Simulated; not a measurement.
# Single-point calculation of Hf32N16O (charge −1) (part 1 of 2)

- system: Hf32N16O (defect cell, 49 atoms in the cell, total charge −1)
- method: DFT PBE, scalar-relativistic, plane waves, PAW, spin-polarised

The structure derives from a Materials Project entry.

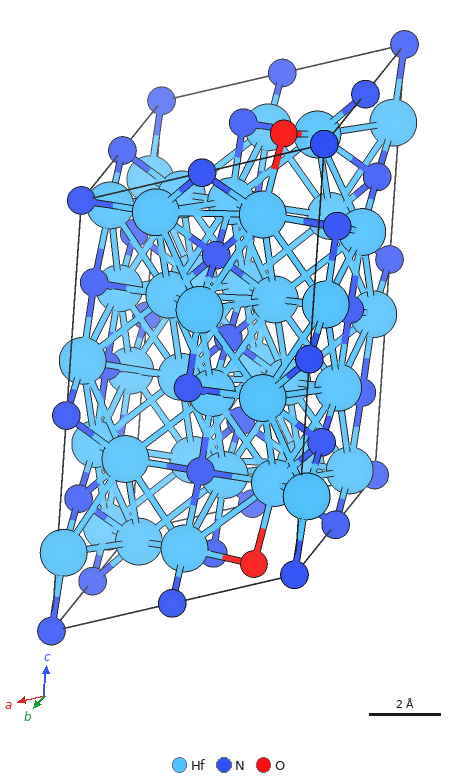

The structure (ball-and-stick view of the cell of the calculation, seen at an oblique angle). An atom can appear more than once, as a periodic image.

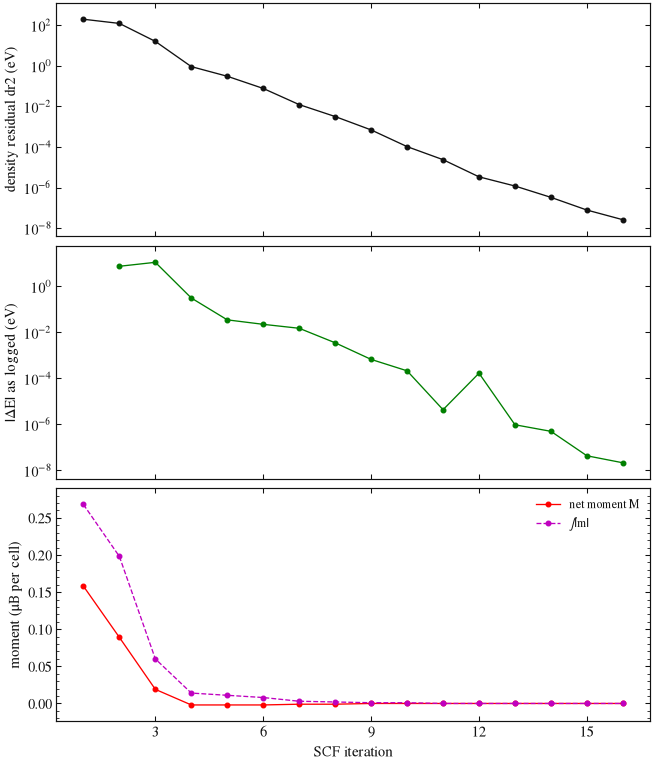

Convergence of the self-consistent field: density residual dr2, size of the energy change and magnetic moment against the SCF iteration. The residual falls at every step. The net moment goes from 0.2 to 0.0 μB per cell, and ∫|m| falls to zero.

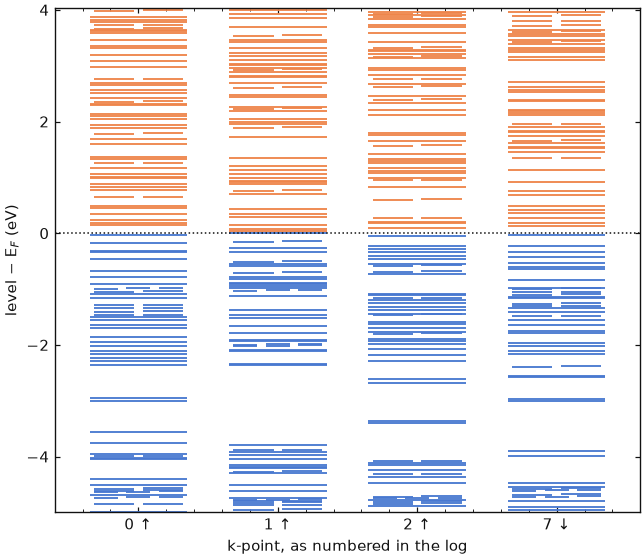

Kohn–Sham levels near the Fermi level (dotted) at the few k-points that the log prints; levels within 0.02 eV of each other stand side by side. The system is metallic on the full mesh.

The input and output of the run follow.

### The input
```yaml
crystal:
  lattice:
    - [5.313124, 5.313124, -3.242098]
    - [-5.313124, 5.313124, 3.242098]
    - [5.313124, -5.313124, 9.726295]
  atoms:
    - { symbol: Hf, position: [0.2966652624, 0.0564965846, 0.079586208], spin: 0.2 }
    - { symbol: Hf, position: [0.2964574935, 0.3139178572, 0.3283793002] }
    - { symbol: Hf, position: [0.7957928415, 0.5587152839, 0.0794572898] }
    - { symbol: Hf, position: [0.295712624, 0.5638315807, 0.5773694345] }
    - { symbol: Hf, position: [0.2958037085, 0.8093677689, 0.831428415], spin: 0.2 }
    - { symbol: Hf, position: [0.7983512406, 0.812244243, 0.3302327212] }
    - { symbol: Hf, position: [0.7959014014, 0.0627932319, 0.5781845241] }
    - { symbol: Hf, position: [0.7933548992, 0.3104521195, 0.827854715] }
    - { symbol: Hf, position: [0.2037250307, 0.6905789317, 0.1686719171], spin: 0.2 }
    - { symbol: Hf, position: [0.2038461845, 0.9360604818, 0.4226934081] }
    - { symbol: Hf, position: [0.2029961011, 0.1859253547, 0.6716753452] }
    - { symbol: Hf, position: [0.7061031916, 0.1894964916, 0.1721703358] }
    - { symbol: Hf, position: [0.703613764, 0.4371173714, 0.4219238287] }
    - { symbol: Hf, position: [0.2028234503, 0.443375252, 0.9205000887], spin: 0.2 }
    - { symbol: Hf, position: [0.7012199858, 0.6876308664, 0.6698736506] }
    - { symbol: Hf, position: [0.7036965349, 0.9411476829, 0.9206312612] }
    - { symbol: Hf, position: [0.0195177854, 0.2820801971, 0.0790776814] }
    - { symbol: Hf, position: [0.0154554546, 0.5320065931, 0.3286142182] }
    - { symbol: Hf, position: [0.533149953, 0.7877781669, 0.0822296237], spin: 0.2 }
    - { symbol: Hf, position: [0.015405814, 0.7814237712, 0.5794037877] }
    - { symbol: Hf, position: [0.0145993429, 0.0325156338, 0.8279612327] }
    - { symbol: Hf, position: [0.5194269193, 0.0350001188, 0.3302810268] }
    - { symbol: Hf, position: [0.5133071705, 0.2823973025, 0.5776328018] }
    - { symbol: Hf, position: [0.5172115617, 0.5322469902, 0.8274932193] }
    - { symbol: Hf, position: [-0.0177777889, 0.9676552132, 0.1725540827] }
    - { symbol: Hf, position: [-0.0138136354, 0.2174899187, 0.4224354951] }
    - { symbol: Hf, position: [0.4849113705, 0.4673483799, 0.172133481] }
    - { symbol: Hf, position: [-0.0197868352, 0.4649285412, 0.6698242057] }
    - { symbol: Hf, position: [-0.0336347265, 0.7121128409, 0.9178538271], spin: 0.2 }
    - { symbol: Hf, position: [0.4841093272, 0.7184763902, 0.4206791224] }
    - { symbol: Hf, position: [0.4840804488, 0.9678890703, 0.6714623738] }
    - { symbol: Hf, position: [0.4800033168, 0.2178660445, 0.9210109444] }
    - { symbol: "N", position: [0.0012743296, -0.0027300601, -2.71388e-05] }
    - { symbol: "N", position: [0.0012461156, 0.2498885113, 0.2500774482] }
    - { symbol: "N", position: [0.4982286144, 0.5026409994, 0.0001205669] }
    - { symbol: "N", position: [-0.0003082923, 0.4995956917, 0.5003421207] }
    - { symbol: "N", position: [-0.0002452817, 0.749102446, 0.751890879] }
    - { symbol: "N", position: [0.4997853812, 0.7507967206, 0.248199023] }
    - { symbol: "N", position: [0.4998490213, 0.0002947645, 0.4997299092] }
    - { symbol: "N", position: [0.4981781864, 0.250037938, 0.7499715665] }
    - { symbol: "N", position: [-0.0030558344, 0.4973141304, -0.0003401016] }
    - { symbol: "N", position: [0.0024688103, 0.7489405879, 0.2502256936] }
    - { symbol: "N", position: [0.0009735999, -0.0004991978, 0.5009545713] }
    - { symbol: "N", position: [0.5025515641, 0.0026241527, 0.0004275229] }
    - { symbol: "N", position: [0.4998280155, 0.2493238546, 0.249404149] }
    - { symbol: "N", position: [-0.0002968933, 0.2505786069, 0.7506820802] }
    - { symbol: "N", position: [0.4985543285, 0.5003771093, 0.4991144396] }
    - { symbol: "N", position: [0.4970359036, 0.750932014, 0.7498525119] }
    - { symbol: O, position: [0.249752715, 0.7500303947, 1.000118483], spin: 0.2 }
magnetization:
  spin_polarized: true
total_charge: -1
basis:
  ecutwfc: 420
  fft_grid_basis: typed
kpoints:
  mp_grid: { grid: [2, 2, 2] }
hamiltonian:
  xc: pbe
  pseudopotentials: { kind: paw }
scf:
  occupations: { method: gaussian, width: 0.05 }
output:
  forces: true
  stress: false
  eigenvalues: true
  bader: true
  write_density: true
  volumetric_format: npy
  populations: true
```

Run as:
```bash
dft run input.yaml --threads 8 --pin off --max-ram 16384MiB --backend cpu --events-out ev --progress --plain --runs-dir out
```

### What the program printed
```
Engine: dft, aarch64-unknown-linux-gnu
Pseudopotentials: kind: paw
Pseudopotential: Hf, paw, valence charge 26, recommended cutoff 420 eV (normal), Hf.paw
Pseudopotential: N, paw, valence charge 5, recommended cutoff 420 eV (normal), N.paw
Pseudopotential: O, paw, valence charge 6, recommended cutoff 420 eV (normal), O.paw
Functional definition: PBE
  parameter kappa = 0.804
  parameter beta = 0.06672455060314922
  exchange = pbe_x(kappa = kappa, mu = beta*pi^2/3)
  correlation = pbe_c(beta = beta)
Crystal: 49 atoms, lattice volume = 732.177 Å³
Basis set: ecut = 420 eV, 14327 PW (Γ), exchange–correlation on 120×120×180 points (8 copies of the dense FFT grid, shifted against one another)
Bands: 553, of which v1, the nominal top of the filled ones, is band 460 counted from 1 (459 counted from 0)
Symmetry: 1 space group operations
Space group: P1 (ITA 1), of the structure as read, at distance tolerance 9.0e-5 Å
Magnetic group: BNS 1.1 (UNI 1), of the structure as read, at distance tolerance 9.0e-5 Å
k-points: 8
Non-local potential: Hf, projectors of the file, l = 0: 3, l = 1: 2, l = 2: 2, l = 3: 3
Non-local potential: N, projectors of the file, l = 0: 2, l = 1: 2, l = 2: 1
Non-local potential: O, projectors of the file, l = 0: 2, l = 1: 2, l = 2: 1
PAW form: soft (Blöchl's): semilocal exchange-correlation on the pseudo side does not see the compensation charge
PAW one-centre angular grid: Hf, 590 points (default); XC on 64 Gauss nodes
PAW one-centre angular grid: N, 110 points (default); XC on 64 Gauss nodes
PAW one-centre angular grid: O, 110 points (default); XC on 64 Gauss nodes
Initial density: superposition of atomic densities (chi_scale 0.1, normalization cell, long waves kept (reshape's long-wave potential 0.64 eV rms))
Starting moments: Σ|m| = 1.4 μB on 7 of 49 sites
Initial wavefunctions: pseudopotential atomic-orbital guess
Functional: x = pbe(κ = 0.804, μ = 0.2195149727645171), c = pbe(β = 0.06672455060314922)
SCF iter   1: F=—  HF=-509851.566649 eV  |F-HF|=—  |Δ(HF+E_count)|=         —  Δρ=4.02e-2 (↑4.02e-2 ↓3.65e-2)  dr2=1.96e2  dr2_m=4.76e-2  M=0.158 μB ∫|m|=0.268 μB  β_m=0.30  ethr=3.10e-3  ⟨swp⟩=4.4  Hψ=24875  notcnv=0  defer=473
Mixer restart at iter 1: flushing history
preconditioner: auto → Kerker (q_TF=auto, 2.834 Å⁻¹)  [metal: Δε(μ)=0.010 eV  Ē_g=17.344 eV  σ=0.050 eV  W_gap=0.12  n_scr=288 (ndim 8)  ℏωp=40.1 eV  f_vac=0.000  D(μ)=19.44/eV (n_scr^D=128)]
spin=Collinear: Kerker preconditioning applied to the charge; magnetization (m = ρ↑ − ρ↓) channel mixes plain (no charge-response kernel on spin).
SCF iter   2: F=—  HF=-509844.105684 eV  |F-HF|=—  |Δ(HF+E_count)|=    7.46e0  Δρ=2.57e-2 (↑2.57e-2 ↓2.29e-2)  dr2=1.22e2  dr2_m=2.83e-2  M=0.089 μB ∫|m|=0.198 μB  β_m=0.57  ethr=3.10e-3  ⟨swp⟩=2.2  Hψ=15587  notcnv=0  defer=1239
SCF iter   3: F=—  HF=-509832.983866 eV  |F-HF|=—  |Δ(HF+E_count)|=    1.11e1  Δρ=8.80e-3 (↑8.72e-3 ↓8.80e-3)  dr2=1.59e1  dr2_m=2.13e-4  M=0.019 μB ∫|m|=0.060 μB  β_m=0.67  ethr=3.10e-3  ⟨swp⟩=3.6  Hψ=14563  notcnv=0  defer=1356
SCF iter   4: F=—  HF=-509832.672859 eV  |F-HF|=—  |Δ(HF+E_count)|=   3.11e-1  Δρ=5.08e-3 (↑5.02e-3 ↓5.08e-3)  dr2=9.08e-1  dr2_m=2.68e-4  M=-0.002 μB ∫|m|=0.014 μB  β_m=0.61  ethr=1.73e-3  ⟨swp⟩=2.2  Hψ=15614  notcnv=0  defer=1374
SCF iter   5: F=—  HF=-509832.637987 eV  |F-HF|=—  |Δ(HF+E_count)|=   3.49e-2  Δρ=2.56e-3 (↑2.55e-3 ↓2.56e-3)  dr2=3.04e-1  dr2_m=1.17e-4  M=-0.002 μB ∫|m|=0.011 μB  β_m=0.73  ethr=9.88e-5  ⟨swp⟩=2.1  Hψ=16241  notcnv=0  defer=1374
SCF iter   6: F=—  HF=-509832.615639 eV  |F-HF|=—  |Δ(HF+E_count)|=   2.23e-2  Δρ=1.36e-3 (↑1.36e-3 ↓1.32e-3)  dr2=7.63e-2  dr2_m=6.37e-5  M=-0.002 μB ∫|m|=0.008 μB  β_m=0.79  ethr=3.31e-5  ⟨swp⟩=2.0  Hψ=15422  notcnv=0  defer=1376
SCF iter   7: F=—  HF=-509832.600642 eV  |F-HF|=—  |Δ(HF+E_count)|=   1.50e-2  Δρ=5.18e-4 (↑5.13e-4 ↓5.18e-4)  dr2=1.22e-2  dr2_m=2.25e-6  M=-0.001 μB ∫|m|=0.003 μB  β_m=0.72  ethr=8.30e-6  ⟨swp⟩=2.0  Hψ=15872  notcnv=0  defer=1376
SCF iter   8: F=—  HF=-509832.597133 eV  |F-HF|=—  |Δ(HF+E_count)|=   3.51e-3  Δρ=2.59e-4 (↑2.51e-4 ↓2.59e-4)  dr2=3.15e-3  dr2_m=5.61e-7  M=-0.001 μB ∫|m|=0.002 μB  β_m=0.69  ethr=1.32e-6  ⟨swp⟩=2.0  Hψ=16202  notcnv=0  defer=1376
SCF iter   9: F=—  HF=-509832.596468 eV  |F-HF|=—  |Δ(HF+E_count)|=   6.65e-4  Δρ=1.08e-4 (↑1.07e-4 ↓1.08e-4)  dr2=6.90e-4  dr2_m=1.96e-7  M=-0.000 μB ∫|m|=0.001 μB  β_m=0.68  ethr=3.42e-7  ⟨swp⟩=2.0  Hψ=16032  notcnv=0  defer=1376
SCF iter  10: F=—  HF=-509832.596256 eV  |F-HF|=—  |Δ(HF+E_count)|=   2.12e-4  Δρ=4.94e-5 (↑4.90e-5 ↓4.94e-5)  dr2=1.04e-4  dr2_m=4.58e-8  M=-0.000 μB ∫|m|=0.001 μB  β_m=0.73  ethr=7.51e-8  ⟨swp⟩=2.0  Hψ=15362  notcnv=0  defer=1376
SCF iter  11: F=—  HF=-509832.596251 eV  |F-HF|=—  |Δ(HF+E_count)|=   4.31e-6  Δρ=2.02e-5 (↑2.02e-5 ↓2.02e-5)  dr2=2.36e-5  dr2_m=5.35e-9  M=-0.000 μB ∫|m|=0.000 μB  β_m=0.87  ethr=1.14e-8  ⟨swp⟩=2.0  Hψ=16202  notcnv=0  defer=1376
SCF iter  12: F=—  HF=-509832.596085 eV  |F-HF|=—  |Δ(HF+E_count)|=   1.67e-4  Δρ=7.61e-6 (↑7.61e-6 ↓7.60e-6)  dr2=3.37e-6  dr2_m=2.00e-10  M=-0.000 μB ∫|m|=0.000 μB  β_m=0.80  ethr=2.57e-9  ⟨swp⟩=2.1  Hψ=16204  notcnv=0  defer=1376
SCF iter  13: F=—  HF=-509832.596084 eV  |F-HF|=—  |Δ(HF+E_count)|=   9.55e-7  Δρ=5.37e-6 (↑5.32e-6 ↓5.37e-6)  dr2=1.19e-6  dr2_m=6.03e-11  M=-0.000 μB ∫|m|=0.000 μB  β_m=0.66  ethr=3.67e-10  ⟨swp⟩=3.0  Hψ=16304  notcnv=0  defer=1376
SCF iter  14: F=—  HF=-509832.596083 eV  |F-HF|=—  |Δ(HF+E_count)|=   4.95e-7  Δρ=2.30e-6 (↑2.28e-6 ↓2.30e-6)  dr2=3.29e-7  dr2_m=2.59e-11  M=-0.000 μB ∫|m|=0.000 μB  β_m=0.83  ethr=1.29e-10  ⟨swp⟩=2.1  Hψ=16204  notcnv=0  defer=1376
SCF iter  15: F=—  HF=-509832.596083 eV  |F-HF|=—  |Δ(HF+E_count)|=   4.28e-8  Δρ=1.18e-6 (↑1.18e-6 ↓1.18e-6)  dr2=7.79e-8  dr2_m=2.98e-12  M=-0.000 μB ∫|m|=0.000 μB  β_m=0.74  ethr=3.58e-11  ⟨swp⟩=2.1  Hψ=16184  notcnv=0  defer=1376
SCF iter  16: F=-509832.596083 eV  HF=-509832.596083 eV  |F-HF|=2.92e-8  |Δ(HF+E_count)|=   2.12e-8  Δρ=5.17e-7 (↑5.17e-7 ↓5.16e-7)  dr2=2.60e-8  dr2_m=6.83e-13  M=-0.000 μB ∫|m|=0.000 μB  ethr=8.47e-12  ⟨swp⟩=10.6  Hψ=49146  notcnv=0
SCF 1 converged in 16 iterations: F = -509832.596083 eV  dr2 = 2.60e-8
  greatest PAW one-centre occupation: 0.998 electrons in one spin orbital (limit 2), on the Hf atom at site 18 (counted from 0), in its partial waves of l = 0
WARN: the starting moments were not kept: the SCF closed with an absolute magnetisation of 7.0e-6 μB, where they sum to 1.4 μB in size (7 sites). That is at most 0.1 of that sum. Measured as dr2_m measures the in/out step, that magnetisation stands 3.6e-13 eV from none, at or under the dr2_threshold of 1.0e-7 eV: it is no larger than a step whose dr2_m would equal this threshold. The system may hold no moment; this SCF shows only that its start led to no more than that. To try another start: raise the starting moments (crystal.atoms[].spin, magnetization.per_species, magnetization.initial_magnetization, or on a non-collinear deck that types none of these the spinor_matrix: blocks that start its atoms; where the total moment is fixed, keep their sum and leave initial_magnetization as it is; typed ones take the place of any that the run laid by itself, positive ones on a crystal's lanthanoids without a Hubbard term where scf.initial_density.shell_occupations: [] is typed) or, if the notice of its spin-set hold's release reads "site moments contracting" or "site moments show no strong build", lengthen the hold (scf.mixing.spin_hold: { on: { confirm: 4 } }). Each may lead to a state that holds a moment. A second SCF, from the converged charge density, with the starting moments and any scf.initial_density.shell_occupations laid on it anew, would have followed, and was not run: the deck does not ask for one (magnetization.retry_lost_moments is false, the default). To let it run, set magnetization.retry_lost_moments: true and run the deck again, where that key's refused combinations let it; where memory then withholds it, that run's warning says so.
some or all of what a close reads of its open shells is tried by no SCF: some or all of their fillings by name were not asked, since the model of its bands would take too long in so large a cell. Whether a lower state lies along it is not known (a run that goes on reads the state that it goes on from)
SCF converged after 16 iterations
Magnetization: -0.0000 μB (459.5000 up, 459.5000 down)
Absolute magnetization: 0.0000 μB (∫|ρ↑−ρ↓|, with the PAW one-centre terms)
Spin contamination: 0.0000 ħ² per cell (⟨S²⟩ above its minimum at these occupations)
Per-site moments (μB) at R_I (Å): [(4.749690252414391e-8, 0.9177433080485735), (-1.3780070988054433e-8, 0.9142020214035714), (1.071985048267366e-8, 0.9179219596593813), (-1.6714331664230336e-8, 0.9183677197365067), (1.0845704594302749e-8, 0.9195480659668458), (-2.266095281158248e-8, 0.9156810829408174), (-3.461004218058965e-8, 0.9189435312948034), (-1.1535824134786086e-8, 0.9164964412551124), (1.1084187230307852e-8, 0.9195901914863244), (-1.776123380138697e-8, 0.9183131215056461), (-1.4126014834457924e-8, 0.91403745091515), (-1.2057871327657058e-8, 0.9164001801784943), (-3.4469891927277446e-8, 0.9190194318538762), (4.7408561854394954e-8, 0.9177807388467278), (-2.2716433072119137e-8, 0.9158301963019659), (1.0600390843431915e-8, 0.917958033638147), (-4.391648319598708e-8, 0.9159436178649494), (2.7791543682468304e-8, 0.9162578265795217), (2.724064297393833e-8, 0.8890820123243334), (-4.392164473784378e-8, 0.9201730784823063), (6.36732882905246e-8, 0.9165719930271571), (-1.213325963861264e-7, 0.9160643089158995), (4.7942343773806314e-8, 0.9201349164022731), (-7.326331158751528e-8, 0.9195247672272182), (-7.566417733661604e-8, 0.919608537424846), (4.8792690391243035e-8, 0.9201710232306926), (6.247267962349692e-8, 0.916429917582878), (-1.237028869785646e-7, 0.9160702884509005), (2.6131845460553144e-8, 0.8890455103071708), (-4.445728010207957e-8, 0.920200440385695), (2.8082010847000452e-8, 0.9163301217237776), (-4.457149253650139e-8, 0.9159584990616195), (-7.139521318670489e-8, 0.9177433080485735), (-5.36395524082212e-9, 0.9160841732222469), (-7.201054990499506e-8, 0.9177807388467278), (1.923996880288159e-8, 0.9160702884509005), (-4.2894962458025267e-8, 0.9183631836111443), (-4.4015034738753276e-8, 0.9183534147075183), (1.8304675644282568e-8, 0.9160643089158995), (-4.253137574428011e-9, 0.9159809318009031), (-8.179394295452798e-8, 0.9159436178649494), (-1.5189011035881528e-8, 0.9162578265795217), (1.7011968620878228e-8, 0.91403745091515), (-8.358540624197031e-8, 0.9159584990616195), (-1.5426610252271013e-8, 0.916429917582878), (-1.4625227554896712e-8, 0.9165719930271571), (1.5817642035086032e-8, 0.9142020214035714), (-1.532027623251966e-8, 0.9163301217237776), (-1.7344882313400585e-9, 0.8890455103071708)]
Free energy (F): -509832.596083 eV
Harris-Foulkes:  -509832.596083 eV  (|F-HF|=2.92e-8)
Internal energy: -509832.578744 eV  (E = F + TS)
E sigma→0 (E₀):  -509832.587413 eV
Entropy (-TS):   -0.017339 eV (-0.354 meV/atom)
Fermi energy:    21.318183 eV
--- Per-component energies (eV) ---
  E_band       = 3354.052012
  E_kinetic    = 15902.457941
  E_local      = -159027.468601  (includes V_loc(G=0)·N_el)
  E_nonlocal   = -39032.694575
  E_hartree    = 75111.031095
  E_xc         = -10675.706365
  E_vxc        = -9890.489175  (∫ρ·V_xc dr)
  E_paw        = -223884.389601  (= ΣΔE_a)
  E_vpaw       = 45180.179024  (= ΣTr[D̂ρ^β])
  E_aug_tail   = 0.003965  (compensation charges beyond the density's cutoff)
  E_ewald      = -168225.812603
  E_smearing   = -0.017339  (= −TS)
  E_closure    = -0.000000  (closes the sum)
  E_deformation_potential = -29.175603  (in the stress; not in F)
  Σ components = -509832.596083   (vs F -509832.596083, Δ=0.00e0)
```

The run behind this (49 atoms in its input) took 6 min on 8 threads of Arm Neoverse V1, with a peak memory of 10 GiB. The host was shared, so the time is rough. The program was a development build.
